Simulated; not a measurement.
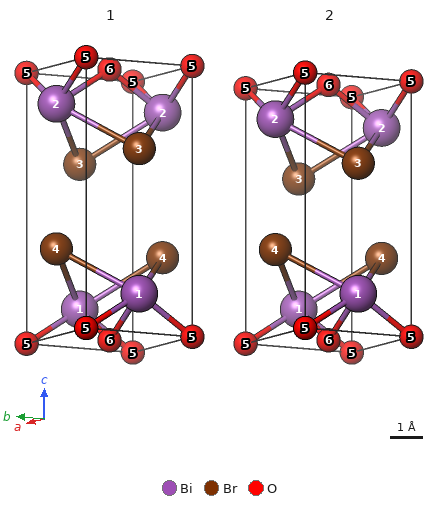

Two geometries of a crystal of BiBrO (set up in P4/nmm): one is the relaxed structure, the other was perturbed away from it. Style: ball-and-stick. Shown: the cell of the calculation, from a free direction.

Method: DFT PBEsol, scalar-relativistic, plane waves, PAW. (plane-wave cutoff 420 eV; k-point mesh 8 × 8 × 4; occupations gaussian; smearing width 0.02 eV; no spin polarisation)

Question: Which one is perturbed?

Answer: Structure 1 is the perturbed one. The volume is changed by +6.0 %. The cell's shape and the atoms are relaxed at that volume. The energy rises by 2.0 meV per atom. The pressure goes from 0.0 to −0.5 GPa. The volume changes by +6.0 %, with a = b unchanged at 3.906 Å, c 8.284 → 8.783 Å (+6.0 %). The largest moves relative to the cell, 0.15 Å, are those of Br3 and Br4. Br4 goes along −c. By element the largest moves are Br 0.15 Å, Bi 0.07 Å. O stays in place. Among the bonded contacts that change: Bi–Br 3.164 → 3.175 Å. The space group stays P4/nmm (No. 129).

Limits of the set-up: without a dispersion correction the spacing of layers or molecules that only dispersion holds together is unreliable.

Wall time of the runs with 6 atoms in the input: PBEsol fixed-volume relaxation, 75 s; PBEsol single point, 98 s. They ran on one thread of Arm Neoverse V1. This isn't a like-for-like benchmark. The hosts were shared with other jobs. The program was a development build.
